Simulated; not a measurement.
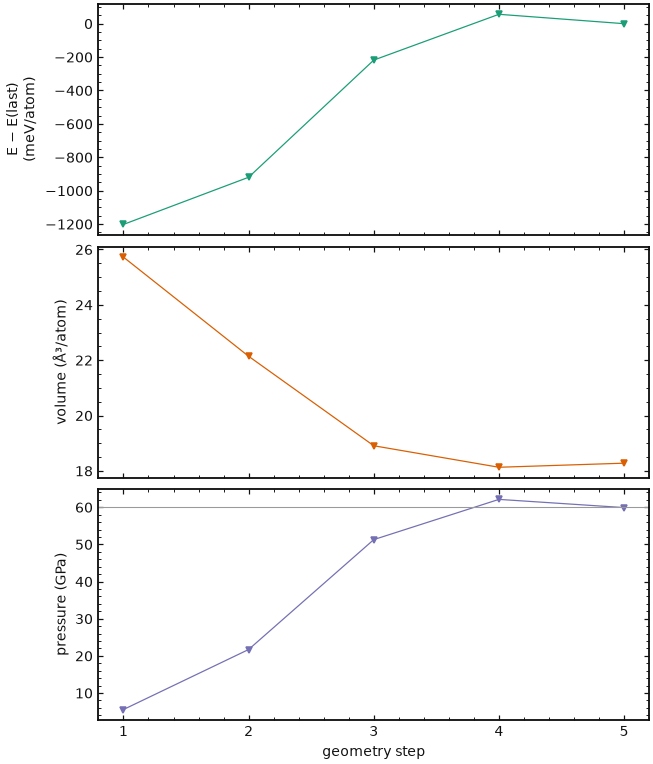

History of a geometry optimisation. InP (F-43m, 2 atoms in the cell); the program, DFT PBE, scalar-relativistic, plane waves, PAW; cutoff 420 eV, 2×2×2 k-mesh, Gaussian smearing of 0.1 eV. Atoms and cell relax.

It had not finished: it stopped at geometry 5. The energy of the last step lies about 1200 meV/atom above the first, with a rise at steps 2, 3 and 4. The target is 60 GPa, so the enthalpy and not the energy is minimised. All forces vanish by symmetry, so only the cell moves. The volume shrinks from 25.7 to 18.3 Å³ per atom (−29 %), as the pressure goes from 5.6 GPa to about 60 GPa.

The PBE cell relaxation behind this (2 atoms in its input) lasted 10 s of wall time on one thread (processor not recorded). The program was a development build.
